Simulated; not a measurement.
```
CELL_PARAMETERS angstrom
3.26720 0.00000 0.00000
-1.63360 2.82948 0.00000
0.00000 0.00000 3.21977
ATOMIC_POSITIONS crystal
Ti 0.66667 0.33333 0.00000
S 0.00000 0.00000 0.50000
```

Space group P-6m2; a cell that goes back to a database of computed crystals (as listed there, or changed since), not necessarily the ambient phase; started from the database_187 prototype, which need not be the ambient phase; computed without spin polarisation.

Level of theory: DFT PBE, scalar-relativistic, plane waves, PAW.

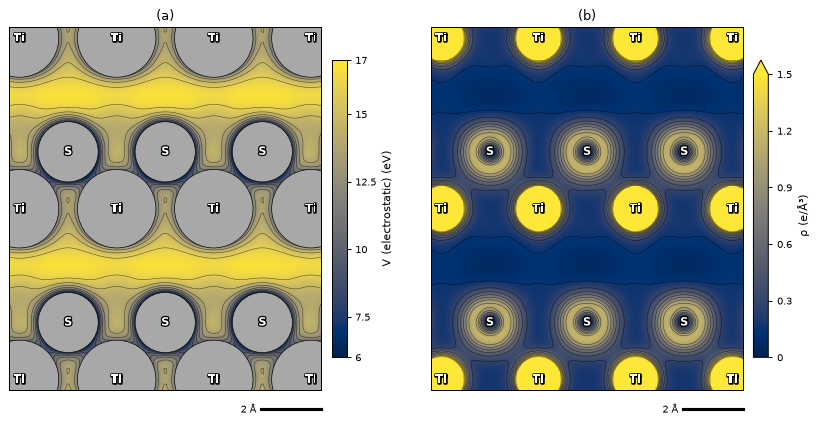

TiS. (a) electrostatic potential energy of an electron; (b) valence pseudo-density on the (110) plane of the conventional cell. Grey discs cover the atomic cores in the potential map.

### Describe what can be read from this map.

The plane passes through Ti and S nuclei.
Ti–S (2.48 Å): ρ is about 0.39 e/Å³ halfway.
Between the atoms the lowest density in this plane is 0.07 e/Å³.
Outside the cores the potential energy rises away from the atoms and is highest about 1.9 Å from the nearest atoms; its zero is arbitrary.

### Does the calculation make it a metal, or give it a gap?

It has no gap at the Fermi level in this calculation; for some compounds with open d or f shells that is a failure of the functional, or of the magnetic order tried, and not a property.

The PBE cell relaxation behind this (2 atoms in its input) took 23 s (wall time) on one thread of Intel Xeon 6975P-C (Granite Rapids), with a peak memory of 0.55 GiB. Launch command: `dft run input.yaml --threads 1 --pin off --max-ram 2560MiB --backend cpu --events-out ev --progress --plain --runs-dir out`. The host was shared, so the time is rough. The program was a development build.
